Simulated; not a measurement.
Geometry relaxation, with input and output: Al₈O (part 3 of 3)

The same run, continued: Al₈O (slab, 9 atoms in the cell); DFT PBEsol, scalar-relativistic, plane waves, PAW, no spin polarisation; cutoff 420 eV, 12×12×1 k-mesh, Gaussian smearing of 0.1 eV. The structure derives from a Materials Project entry. The input holds or restrains some coordinates. It belongs to a series of runs on one base structure; here: O put at a bridge Al-Al site.

Geometry of the input (Å; fractional positions):
```
2.8363  0.0000  0.0000
-1.4181  2.4563  0.0000
0.0000  0.0000  35.3138
Al 0.3333  0.6667  0.2407
Al 0.0000  0.0000  0.3067
Al 0.6667  0.3333  0.3727
Al 0.0000  0.0000  0.4387
Al 0.3333  0.6667  0.5042
Al 0.0000  0.0000  0.5704
Al 0.6667  0.3333  0.6368
Al 0.0000  0.0000  0.7041
O  0.5000  1.0000  0.7387
```

```
WARN: The output density's exchange-correlation potential varies sharply where the density is thin. Do not read a vacuum level from v_tot or v_xc, or from such a field of the output density. On a cell that repeats whose density bears no net charge and no dipole along the vacuum's axis use v_es (v_loc + v_h of the components); under efield.dipole_correction with no amplitude use v_es + v_field, which holds any external_charges[].barrier, or the levels of the report's work_function block, which leave it out; under a non-zero efield.amplitude the vacuum is tilted and has no level; on a cell that repeats and bears such a dipole with no correction it is tilted too, and efield.dipole_correction with no amplitude gives each side of its ramp a level where efield: is served; in a cell that repeats whose density bears a net charge (total_charge, or a fill off its count) it is curved and has none; of a slab under crystal.periodic whose density bears no net charge use v_es, which has a level on each side, short of where the two are joined; of another it falls or rises all the way out and has none; of a slab beside external_charges read slab_vacuum_level instead, which it has where they leave it neutral. The grid or the basis barely resolves most such structure, and the values can differ between equally converged runs; as a rule a tighter scf.convergence.dr2_threshold does not remove it. Where the density itself ripples (under the LDA too) a higher basis.ecutwfc lessens it. The files hold the spikes' plane waves up to the density's cutoff. Files: v_tot_of_output_density and the like, and their columns of v_z.tsv (output.write_potential); v_xc_of_output_density and the like, and their columns of v_comp_z.tsv (output.write_potential_components). Measured: with its Gaussian average of σ = 0.25 Å subtracted twice, the exchange-correlation potential is over 0.1 eV at 16 of the grid points where the equally averaged density (valence and model cores) is under 1e-3 e/Å³, and 0.160 eV at the most among them, at an averaged density of 2.8e-7 e/Å³. The input density's (outcome.potential() and, of a run that writes arrays, v_tot and v_xc) is over 0.1 eV, so measured, at 5 points of its own thin density, 0.106 eV at the most. See output.write_potential in the manual, Limitations
SCF converged after 7 iterations
Free energy (F): -4758.562177 eV
Harris-Foulkes:  -4758.562177 eV  (|F-HF|=2.54e-8)
Internal energy: -4758.546198 eV  (E = F + TS)
E sigma→0 (E₀):  -4758.554188 eV
Entropy (-TS):   -0.015979 eV (-1.775 meV/atom)
Fermi energy:    2.391783 eV
Dipole field:    D = -0.025405 V/Å  (p = -0.034541 e·Å, saw-weighted, corrected)
Work function:   Φ+ = 5.0791 eV   Φ− = 4.1819 eV
Levels:          The Fermi level and band energies are counted from a zero that moves with the ramp; work functions are not
--- Per-component energies (eV) ---
  E_band       = -100.266658
  E_kinetic    = 363.539756
  E_local      = -12755.514333  (includes V_loc(G=0)·N_el)
  E_nonlocal   = 131.702973
  E_hartree    = 6276.431385
  E_xc         = -389.151111
  E_vxc        = -328.073549  (∫ρ·V_xc dr)
  E_paw        = -3791.007581  (= ΣΔE_a)
  E_vpaw       = -65.649096  (= ΣTr[D̂ρ^β])
  E_aug_tail   = 0.002466  (compensation charges beyond the density's cutoff)
  E_efield     = 0.000439  (sawtooth field / dipole correction)
  E_vefield    = 0.875250  (∫n·V_field dr)
  E_ewald      = 5405.261409
  E_core_change = 0.188400  (= ΣΔE_core)
  E_smearing   = -0.015979  (= −TS)
  E_closure    = 0.000000  (closes the sum)
  Σ components = -4758.562177   (vs F -4758.562177, Δ=0.00e0)
--- Forces (eV/Å), atoms counted from 1 ---
  atom   1  Al     0.00000000    -0.00003027    -0.03717114
  atom   2  Al     0.00000000     0.00007325     0.03086910
  atom   3  Al    -0.00000000     0.00018166     0.02920005
  atom   4  Al    -0.00000000     0.00136426    -0.02619972
  atom   5  Al     0.00000000    -0.00074789     0.00635275
  atom   6  Al    -0.00000000    -0.00284693    -0.00811292
  atom   7  Al    -0.00000000     0.00379206     0.00524751
  atom   8  Al    -0.00000000    -0.00817511     0.01523137
  atom   9  O      0.00000000     0.00639520    -0.01537824
  max |Σ_I F_I| component: 3.88e-5 eV/Å
--- Band table (eV; the first three rows and the last of 43) ---
  k-point 0: bands = ["-18.8375", "-8.6947", "-8.3684", "-7.8334", "-7.1067", "-6.2245", "-5.2224", "-4.1064", "-2.8449", "-2.2545", "-2.2528", "-1.6128", "-0.0196", "1.6619", "3.4042", "5.0446", "6.2108", "6.8760", "7.2222", "7.9221", "8.1809", "9.2338", "9.6242", "10.8891"]
  k-point 1: bands = ["-18.7703", "-8.5250", "-8.1996", "-7.6667", "-6.9436", "-6.0673", "-5.0726", "-3.9608", "-2.7281", "-2.5969", "-2.3087", "-1.4564", "0.1440", "1.8301", "3.5788", "5.2308", "6.4007", "7.0452", "7.3780", "8.1004", "8.3297", "9.4039", "9.7296", "10.7054"]
  k-point 2: bands = ["-18.5805", "-8.0171", "-7.6953", "-7.1696", "-6.4598", "-5.6066", "-4.6401", "-3.5585", "-3.4189", "-2.4574", "-2.2687", "-1.0271", "0.5990", "2.2921", "4.0439", "5.6961", "6.9122", "7.3796", "7.7008", "7.7688", "7.9447", "8.3666", "8.6276", "8.8399"]
  k-point 42: bands = ["-17.6964", "-5.7997", "-4.1775", "-4.0972", "-3.8676", "-3.4142", "-2.9421", "-2.3312", "-1.4431", "-0.3762", "0.7263", "1.6443", "1.6761", "1.9202", "1.9963", "2.1952", "2.4617", "2.5340", "3.0048", "3.4623", "4.1578", "4.2457", "4.5462", "4.9338"]
--- Relaxed structure (9 steps of the walk, 9 accepted, 0 SCFs on fresh bases) ---
  F+E_penalty+E_count = -4758.56217693 eV   max|allowed force component| = 1.538e-2 eV/Å
  atoms:
    - { symbol: Al, position: [0.33333333335000004, 0.6666666667000001, 0.2406993656] }
    - { symbol: Al, position: [0.0, 0.0, 0.3066945262] }
    - { symbol: Al, position: [0.66666666665, 0.33333333330000003, 0.3726896867] }
    - { symbol: Al, position: [0.0, 0.0, 0.4386848473] }
    - { symbol: Al, position: [0.3341078697005667, 0.6682157394011334, 0.504639142698488] }
    - { symbol: Al, position: [0.0013208232443088846, 0.0026416464886177687, 0.5704261118063242] }
    - { symbol: Al, position: [0.6672643021433814, 0.33452860428676295, 0.6359790823156325] }
    - { symbol: Al, position: [0.0013375275264862234, 0.0026750550529724476, 0.7035767502194015] }
    - { symbol: O, position: [0.33457549553963817, 0.6691509910792764, 0.724182974965772] }
```

Trajectory as extended XYZ (Å, eV, eV/Å), 9 frames, from step=1 to step=9
```
9
Lattice="2.8363 0.0000 0.0000 -1.4181 2.4563 0.0000 0.0000 0.0000 35.3138" Properties=species:S:1:pos:R:3:forces:R:3 step=1 energy=-4756.60319
Al    0.0000    1.6375    8.5000    0.0000  -0.0015  -0.0075
Al    0.0000    0.0000   10.8305    0.0000   0.0024   0.0250
Al    1.4181    0.8188   13.1611    0.0000  -0.0050   0.0184
Al    0.0000    0.0000   15.4916    0.0000  -0.0002  -0.0635
Al    0.0000    1.6375   17.8037    0.0000   0.0129   0.0956
Al    0.0000    0.0000   20.1443    0.0000  -0.0012  -0.0026
Al    1.4181    0.8188   22.4875    0.0000   0.1087   0.0518
Al    0.0000    0.0000   24.8655    0.0000  -0.0051   4.5353
O     0.0000    2.4563   26.0855    0.0000  -0.1110  -4.6523
9
Lattice="2.8363 0.0000 0.0000 -1.4181 2.4563 0.0000 0.0000 0.0000 35.3138" Properties=species:S:1:pos:R:3:forces:R:3 step=2 energy=-4757.17280
Al    0.0000    1.6375    8.5000    0.0000  -0.0011  -0.0192
Al    0.0000    0.0000   10.8305    0.0000   0.0025   0.0267
Al    1.4181    0.8188   13.1611    0.0000  -0.0052   0.0218
Al    0.0000    0.0000   15.4916    0.0000   0.0079   0.0070
Al    0.0000    1.6581   17.8333    0.0000   0.0087  -0.0044
Al    0.0000    0.0338   20.1626    0.0000   0.0170   0.0084
Al    1.4181    0.8817   22.4984    0.0000   0.0286  -0.1156
Al    0.0000   -0.0641   24.8380    0.0000   0.1326   3.1615
O     0.0000    2.3601   25.9187    0.0000  -0.1910  -3.0851
9
Lattice="2.8363 0.0000 0.0000 -1.4181 2.4563 0.0000 0.0000 0.0000 35.3138" Properties=species:S:1:pos:R:3:forces:R:3 step=3 energy=-4757.60687
Al    0.0000    1.6375    8.5000    0.0000  -0.0007  -0.0135
Al    0.0000    0.0000   10.8305    0.0000   0.0020   0.0327
Al    1.4181    0.8188   13.1611    0.0000  -0.0051   0.0213
Al    0.0000    0.0000   15.4916    0.0000   0.0110  -0.0044
Al    0.0000    1.6674   17.8316    0.0000   0.0105   0.0121
Al    0.0000    0.0561   20.1633    0.0000   0.0242  -0.0150
Al    1.4181    0.9310   22.4937    0.0000   0.0388   0.1747
Al    0.0000   -0.0062   24.9365    0.0000   1.2970  -0.6712
O     0.0000    2.2139   25.7910    0.0000  -1.3778   0.4632
9
Lattice="2.8363 0.0000 0.0000 -1.4181 2.4563 0.0000 0.0000 0.0000 35.3138" Properties=species:S:1:pos:R:3:forces:R:3 step=4 energy=-4758.19427
Al    0.0000    1.6375    8.5000    0.0000  -0.0007  -0.0193
Al    0.0000    0.0000   10.8305    0.0000   0.0015   0.0364
Al    1.4181    0.8188   13.1611    0.0000  -0.0036   0.0207
Al    0.0000    0.0000   15.4916    0.0000   0.0119   0.0002
Al    0.0000    1.6713   17.8331    0.0000   0.0110   0.0154
Al    0.0000    0.0660   20.1686    0.0000   0.0198   0.0250
Al    1.4181    0.9576   22.5171    0.0000   0.0268   0.1314
Al    0.0000    0.1342   24.9611    0.0000   2.1583  -0.5801
O     0.0000    2.0305   25.7221    0.0000  -2.2247   0.3732
9
Lattice="2.8363 0.0000 0.0000 -1.4181 2.4563 0.0000 0.0000 0.0000 35.3138" Properties=species:S:1:pos:R:3:forces:R:3 step=5 energy=-4758.53699
Al    0.0000    1.6375    8.5000    0.0000  -0.0005  -0.0326
Al    0.0000    0.0000   10.8305    0.0000   0.0012   0.0345
Al    1.4181    0.8188   13.1611    0.0000  -0.0007   0.0252
Al    0.0000    0.0000   15.4916    0.0000   0.0166   0.0009
Al    0.0000    1.6853   17.8333    0.0000  -0.0001  -0.0034
Al    0.0000    0.0783   20.1629    0.0000   0.0074   0.0188
Al    1.4181    0.9463   22.4966    0.0000   0.0115  -0.0138
Al    0.0000    0.1776   24.8939    0.0000   0.7502  -0.2982
O     0.0000    1.8667   25.6073    0.0000  -0.7862   0.2707
9
Lattice="2.8363 0.0000 0.0000 -1.4181 2.4563 0.0000 0.0000 0.0000 35.3138" Properties=species:S:1:pos:R:3:forces:R:3 step=6 energy=-4758.56109
Al    0.0000    1.6375    8.5000    0.0000  -0.0004  -0.0360
Al    0.0000    0.0000   10.8305    0.0000   0.0008   0.0323
Al    1.4181    0.8188   13.1611    0.0000   0.0004   0.0279
Al    0.0000    0.0000   15.4916    0.0000   0.0152  -0.0138
Al    0.0000    1.6814   17.8268    0.0000  -0.0012   0.0021
Al    0.0000    0.0751   20.1532    0.0000  -0.0004  -0.0040
Al    1.4181    0.9224   22.4733    0.0000  -0.0008  -0.0038
Al    0.0000    0.1378   24.8622    0.0000  -0.0093  -0.0327
O     0.0000    1.7749   25.5872    0.0000  -0.0064   0.0297
9
Lattice="2.8363 0.0000 0.0000 -1.4181 2.4563 0.0000 0.0000 0.0000 35.3138" Properties=species:S:1:pos:R:3:forces:R:3 step=7 energy=-4758.56109
Al    0.0000    1.6375    8.5000    0.0000  -0.0004  -0.0360
Al    0.0000    0.0000   10.8305    0.0000   0.0008   0.0322
Al    1.4181    0.8188   13.1611    0.0000   0.0004   0.0278
Al    0.0000    0.0000   15.4916    0.0000   0.0152  -0.0137
Al    0.0000    1.6814   17.8268    0.0000  -0.0012   0.0018
Al    0.0000    0.0751   20.1532    0.0000  -0.0004  -0.0039
Al    1.4181    0.9224   22.4733    0.0000  -0.0008  -0.0033
Al    0.0000    0.1378   24.8622    0.0000  -0.0101  -0.0325
O     0.0000    1.7749   25.5872    0.0000  -0.0035   0.0276
9
Lattice="2.8363 0.0000 0.0000 -1.4181 2.4563 0.0000 0.0000 0.0000 35.3138" Properties=species:S:1:pos:R:3:forces:R:3 step=8 energy=-4758.56167
Al    0.0000    1.6375    8.5000    0.0000  -0.0002  -0.0365
Al    0.0000    0.0000   10.8305    0.0000   0.0006   0.0313
Al    1.4181    0.8188   13.1611    0.0000   0.0004   0.0286
Al    0.0000    0.0000   15.4916    0.0000   0.0117  -0.0210
Al    0.0000    1.6708   17.8233    0.0000  -0.0007   0.0005
Al    0.0000    0.0584   20.1463    0.0000  -0.0014   0.0001
Al    1.4181    0.8970   22.4645    0.0000  -0.0026  -0.0014
Al    0.0000    0.0981   24.8522    0.0000  -0.0037  -0.0004
O     0.0000    1.7355   25.5790    0.0000  -0.0041  -0.0012
9
Lattice="2.8363 0.0000 0.0000 -1.4181 2.4563 0.0000 0.0000 0.0000 35.3138" Properties=species:S:1:pos:R:3:forces:R:3 step=9 energy=-4758.56218
Al    0.0000    1.6375    8.5000    0.0000   0.0000  -0.0372
Al    0.0000    0.0000   10.8305    0.0000   0.0001   0.0309
Al    1.4181    0.8188   13.1611    0.0000   0.0002   0.0292
Al    0.0000    0.0000   15.4916    0.0000   0.0014  -0.0262
Al    0.0000    1.6413   17.8207    0.0000  -0.0007   0.0064
Al    0.0000    0.0065   20.1439    0.0000  -0.0028  -0.0081
Al    1.4181    0.8217   22.4588    0.0000   0.0038   0.0052
Al    0.0000    0.0066   24.8459    0.0000  -0.0082   0.0152
O     0.0000    1.6436   25.5736    0.0000   0.0064  -0.0154
```

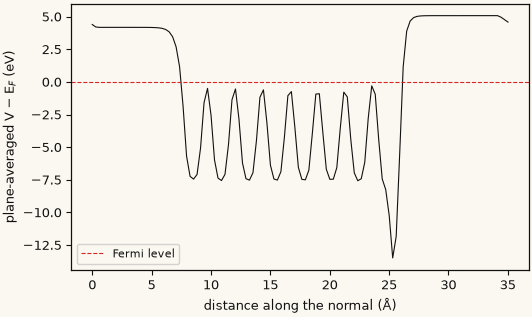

Fig. 1: Plane average of the electrostatic potential energy of an electron across the cell, from the Fermi level. The vacuum level lies 5.08 eV above the Fermi level on the upper side and 4.18 eV on the lower.

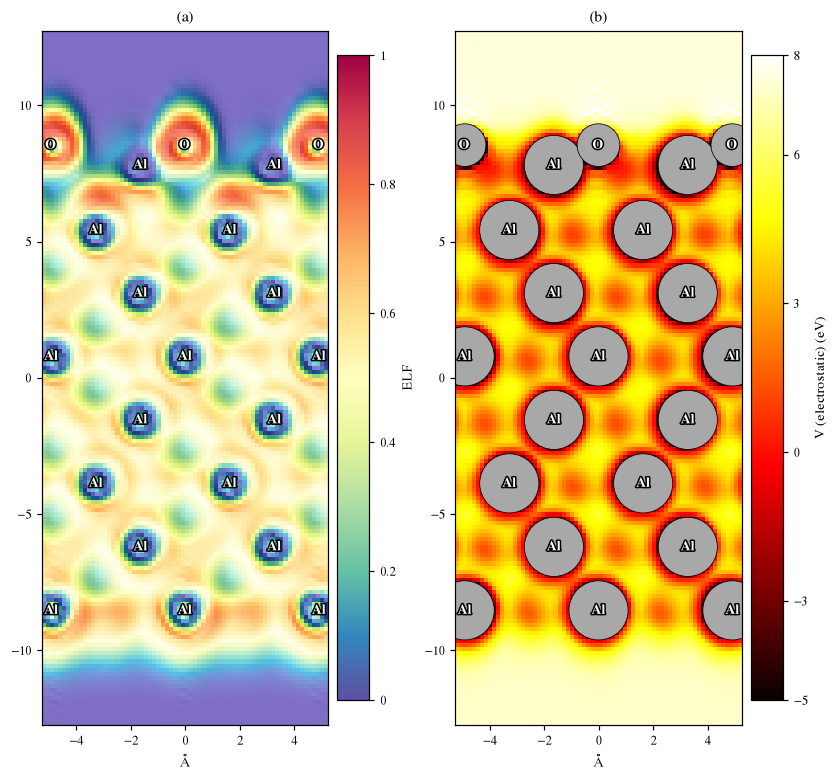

Fig. 2: (a) ELF; (b) electrostatic potential (local pseudopotential plus Hartree) felt by an electron on the (110) plane of the calculation cell, a cut from vacuum to vacuum. Grey discs, where drawn, cover atomic cores. Al–O (1.79 Å): the ELF is about 0.80 at the midpoint. The plotted fields are those of the smooth pseudo-waves, so they aren't physical inside the PAW spheres.

Results in brief

| quantity | value |
| --- | --- |
| outcome | converged under the restraints of the input |
| electrons treated | 30 |
| free energy | −4758.5622 eV |
| work function, top face | 5.08 eV |
| work function, bottom face | 4.18 eV |
| Fermi energy | 2.392 eV |
| gap on the k-point mesh | none (metallic) |
| final volume | 246.02 Å³ |
| work function (upper face) | 5.08 eV |
| largest force (length of the vector) at the end, held atoms and coordinates included | 0.037 eV/Å |
| wall time | 2.4 min (CPU time 4.7 min) |
| peak memory | 0.6 GiB |

Notes

The program warns: the exchange-correlation potential is rough where the density is thin.

Hardware: 2 threads of Intel Xeon at 2.7 GHz. The host was shared, and the program was a development build.
